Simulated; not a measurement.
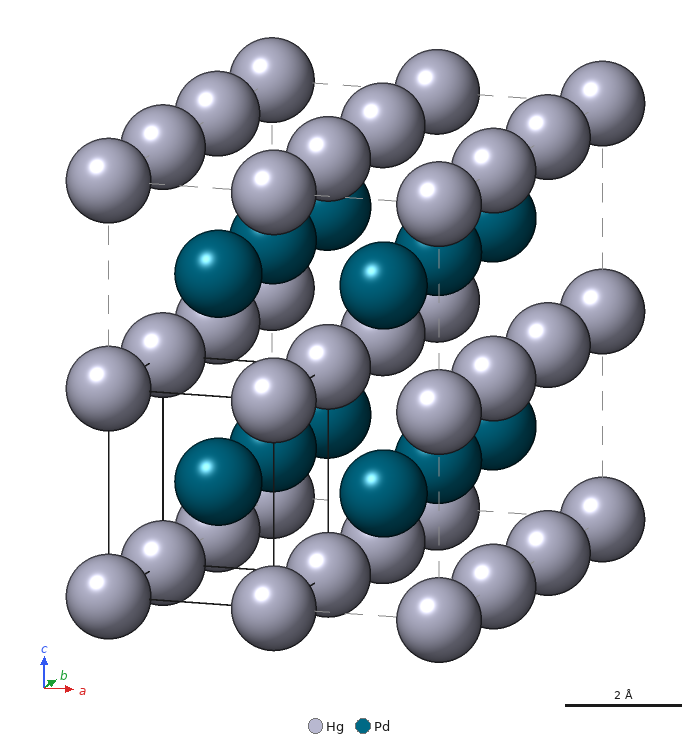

The image is a spheres-only drawing of a crystal, viewed slightly off an axis. The picture spans 2×3×2 cells, one unit cell being drawn with solid lines. Cell: a = 3.030 Å, b = 2.939 Å, c = 3.692 Å, α = 90.00°, β = 90.00°, γ = 90.00°.

It has the composition HgPd. Strictly the space group is Pmmm (No. 47, within 0.01 Å). It is a distorted form of a primitive tetragonal structure, space group P4/mmm (No. 123) within 0.25 Å: CuAu (L1₀) type. There are 2 atoms in the cell: 1 Hg, 1 Pd. Around each Hg lie eight Pd and four Hg in a distorted cuboctahedral arrangement (about 2.8 Å to Pd, 2.9 to 3.0 Å to Hg). About every Pd there are eight Hg and four Pd in a distorted cuboctahedral arrangement (about 2.8 Å to Hg, 2.9 to 3.0 Å to Pd).

Starting structure: a structure as deposited in the Crystallography Open Database. The cell was then strained or its atoms displaced on purpose. The program was used for an electronic-structure calculation on it.

At this level of theory the run's own cell isn't at rest (compressed, at 5 GPa), so its distances can differ from those at equilibrium, the more so the softer the solid.

The PBEsol single point behind this (2 atoms in its input) took 32 s on one thread of Arm Neoverse V1, with a peak memory of 0.6 GiB. The command was `dft run input.yaml --threads 1 --pin off --max-ram 2560MiB --backend cpu --events-out ev --progress --plain --runs-dir out`. The host was shared, so the time is rough. The program was a development build.
